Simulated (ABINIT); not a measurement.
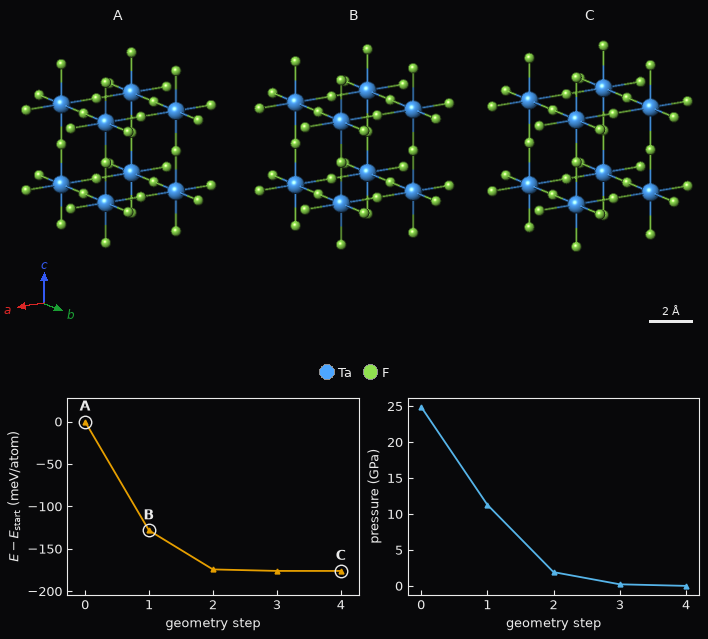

Frames of a relaxation of a crystal of TaF3 (set up in Pm-3m), marked on the history of the run. The picture is a ball-and-stick view of the cell of the calculation, seen from a free direction.

The run lets cell and atoms move.

The calculation used Kohn-Sham DFT of a periodic cell, PBE, PseudoDojo NC SR PBE v0.5 stringent (ABINIT 10.8.3).

The input:
```
# Pseudopotentials
pp_dirpath "./"
pseudos "Ta.upf, F.upf"

# Structure
acell 3*1.0 Angstrom
rprim
     3.9012005900     0.0000000000     0.0000000000
     0.0000000000     3.9012005900     0.0000000000
     0.0000000000     0.0000000000     3.9012005900
ntypat 2
znucl 73 9
natom 4
typat 1 2 2 2
chkprim 0
chksymtnons 0
tolsym 1.0e-6
xred
            0.0            0.0            0.0
            1/2            0.0            0.0
            0.0            1/2            0.0
            0.0            0.0            1/2

# Plane-wave basis
ecut 66.0
ecutsm 0.5

# k points
kptopt 1
ngkpt 5 5 5
nshiftk 1
shiftk 0.0 0.0 0.0

# Exchange and correlation
ixc 11

# Bands and occupations
nband 29
occopt 3
tsmear 0.05 eV

# SCF cycle
nstep 80
tolvrs 1.0e-12

# Output
iomode 3
prteig 0
prtebands 0
prtwf 0
prtden 0

# Relaxation
ionmov 2
optcell 2
ntime 50
tolmxf 2.0e-5
dilatmx 1.08
```

Launched with:
```bash
abinit run.abi > log 2>&1
```

Q: Describe the path.

A: The run was cut off at its time limit before it had confirmed the relaxation, so the last structure need not be the relaxed one. No atom moves by more than 0.005 Å relative to the cell. The drawn cell changes as follows: a = b = c 3.901 → 4.119 Å (+5.6 %); the volume changes by +17.7 %. Some distances before and after: F–Ta 1.951 → 2.060 Å. The space group stays Pm-3m (No. 221). After 4 geometry steps the energy has fallen by 176 meV per atom. All forces vanish by symmetry, so only the cell relaxes. Pressure: 24.93 GPa at the start and 0.01 GPa at the end. Cost: 25 min on 1 thread of Intel(R) Xeon(R) Platinum 8259CL CPU @ 2.50GHz (Skylake/Cascade Lake), on a shared host, peak memory 0.18 GiB. From step 0 to 1: volume +7.8 %, energy −128 meV per atom. From step 1 to 4: volume +9.2 %, energy −47.8 meV per atom.

```json
{"step": "0", "E − E(0), meV/atom": "0.00", "pressure, GPa": "24.93", "volume, Å³/atom": "14.843"}
{"step": "1", "E − E(0), meV/atom": "-128.25", "pressure, GPa": "11.31", "volume, Å³/atom": "16.005"}
{"step": "2", "E − E(0), meV/atom": "-174.23", "pressure, GPa": "1.92", "volume, Å³/atom": "17.171"}
{"step": "3", "E − E(0), meV/atom": "-176.01", "pressure, GPa": "0.23", "volume, Å³/atom": "17.438"}
{"step": "4", "E − E(0), meV/atom": "-176.03", "pressure, GPa": "0.01", "volume, Å³/atom": "17.475"}
```
